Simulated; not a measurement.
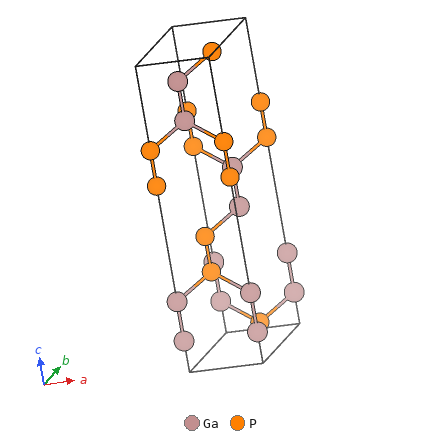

Three computed energy maps of cells of GaP. The picture above is the structure of the first map.

Map 1

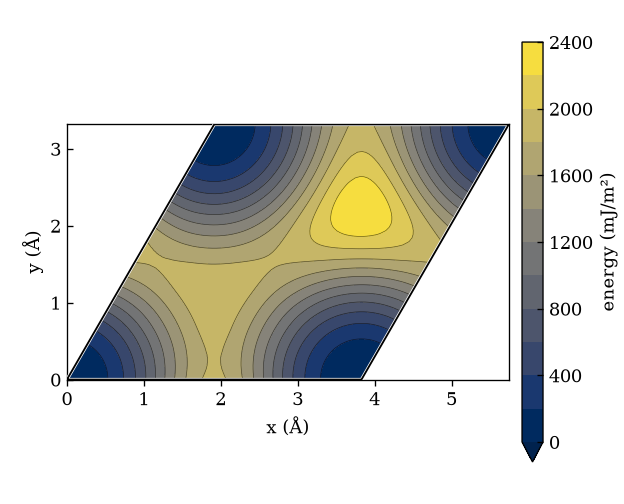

GaP (R-3m, No. 166; 12 atoms in the cell). Gamma surface: rigid slide across a plane, one fault a cell; the plane is (0 0 1) of the conventional cell, and the faces at the cut hold P and P. Places are given modulo a cell vector. The map is drawn in real space over the plane of the slide. Nothing is relaxed (rigid halves, spacing across the cut fixed). The grid has 6 × 6 points; 10 points were computed and 26 follow by symmetry. All energies are given in mJ/m² relative to the lowest grid point. The band gap closes in part of the range. Level of theory: DFT PBEsol, scalar-relativistic, plane waves, PAW. Settings: cutoff 420 eV, k-mesh 8×8×2 in the order of the run's cell vectors, gaussian smearing 0.05 eV, no spin polarisation.

In the figure: filled contours, the outline of one cell of the plane. Between grid points the surface is interpolated.

Map 2

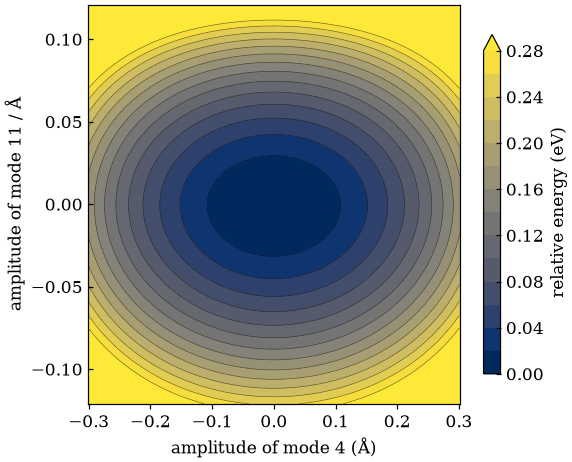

GaP (R-3m, No. 166; 4 atoms in the cell). The energy is mapped over two normal modes frozen in (zone-centre modes of the 4-atom cell of this scan). Coordinates scanned: (1) amplitude of mode 4 (69 cm⁻¹), largest displacement; (2) amplitude of mode 11 (365 cm⁻¹), largest displacement. Nothing is relaxed (the cell and all other modes fixed). The scan uses a 5 × 5 grid; 15 points were computed and 10 follow by symmetry. Points are written as (first, second). All energies are given in eV per cell relative to the lowest grid point. The band gap closes in part of the range. Level of theory: DFT PBEsol, scalar-relativistic, plane waves, PAW. Settings: cutoff 420 eV, k-mesh 9×9×9, gaussian smearing 0.05 eV, no spin polarisation.

Drawn: filled contours, one colour for all values above the top of the scale. Between grid points the surface is interpolated.

Map 3

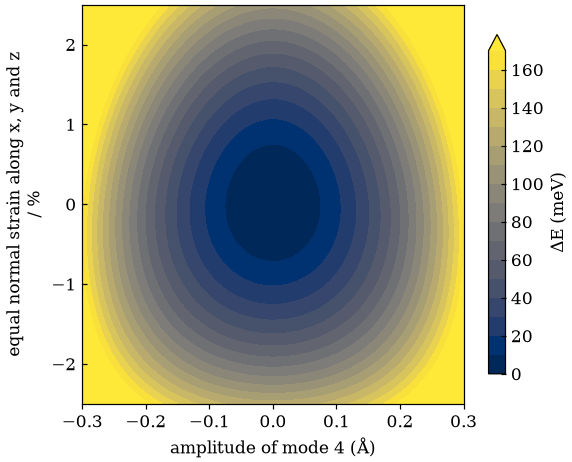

GaP (R-3m, No. 166; 4 atoms in the cell). 
- The energy is mapped over a normal mode and a strain (zone-centre modes of the 4-atom cell of this scan) (x along [1 0 0], y along [1 2 0], z along [0 0 1] of the conventional cell).
- Coordinates scanned: (1) amplitude of mode 4 (69 cm⁻¹), largest displacement in the unstrained cell; (2) equal normal strain along x, y and z.
- Nothing is relaxed (the pattern is fixed in fractional coordinates).
- The grid has 5 × 5 points; 15 points were computed and 10 follow by symmetry.
- Points are written as (first, second).
- Energies are in meV per cell, from the lowest grid point.
- The band gap closes in part of the range.
- Computed with an electronic-structure code, DFT PBEsol, scalar-relativistic, plane waves, PAW. Settings: cutoff 420 eV, k-mesh 9×9×9, gaussian smearing 0.05 eV, no spin polarisation.

In the figure: filled contours, one colour for all values above the top of the scale. Between grid points the surface is interpolated.

Question: What does each map show?

Answer: Map 1: The lowest grid point is at (0/6, 0/6) of the cell vectors. No other kind of well shows on this grid. The highest grid point, (4/6, 4/6) of the cell vectors, lies 2391 mJ/m² above the lowest. On the interpolated surface the easiest way out of the lowest well to its copy in the next cell or period passes a barrier of about 1800 mJ/m².
Map 2: The lowest grid point is at (0.00 Å, 0.000 Å). It is the only kind of minimum in the scanned range. The highest grid point, (−0.30 Å, 0.121 Å), lies 0.512 eV above the lowest.
Map 3: The lowest grid point is at (0.00 Å, 0.00 %). It is the only kind of minimum in the scanned range. The highest grid point, (−0.30 Å, 2.50 %), lies 310 meV above the lowest.

Question: Maps 1, 2, 3 start from a relaxed reference structure. Do they show a way to lower its energy?

Answer: No. In each of them the reference is the lowest point, within the accuracy of the grid, so it is stable against the distortions scanned (other distortions weren't tried).

PAW datasets: the set soft_1.

Time and hardware: 3 timed runs behind this (inputs of 4 to 12 atoms) needed 10 to 17 min of wall time each, on 1 to 2 threads of Arm Neoverse N1. Launch command of the longest: `dft run input.yaml --threads 1 --pin off --max-ram 2048MiB --backend cpu --events-out ev --progress --plain --runs-dir out`. The hosts were shared, and the program was a development build.
